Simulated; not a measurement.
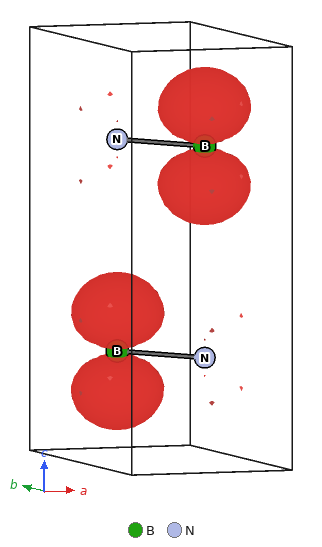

BN. Density of the Kohn–Sham states from +4.3 to +4.9 eV about the valence-band maximum (the bottom of the conduction band), scaled to one electron a cell: red surface at 0.05 1/Å³, in the conventional cell seen at an oblique angle.

Space group P6_3/mmc; the calculation finds a residual pressure of about 5 GPa at this fixed cell.

Method: DFT PBE, scalar-relativistic, plane waves, PAW.

The plotted fields are those of the smooth pseudo-waves, so they aren't physical inside the PAW spheres.

**Which atoms and orbitals make up these states?**

Löwdin projections on the PAW files' atomic orbitals give B 2p (95 %). In space (atomic cells sized by Bader volumes) the density divides as N about 80 % and B about 20 %. The two measures disagree here: the projection uses a minimal set of atomic orbitals, while the spatial cells share out diffuse density by volume. It nearly vanishes midway along the shortest B–N contact.

Run time: 0.86 s on 2 threads of Intel(R) Xeon(R) 6975P-C (Granite Rapids), with other jobs on the host, peak memory 0.36 GiB.
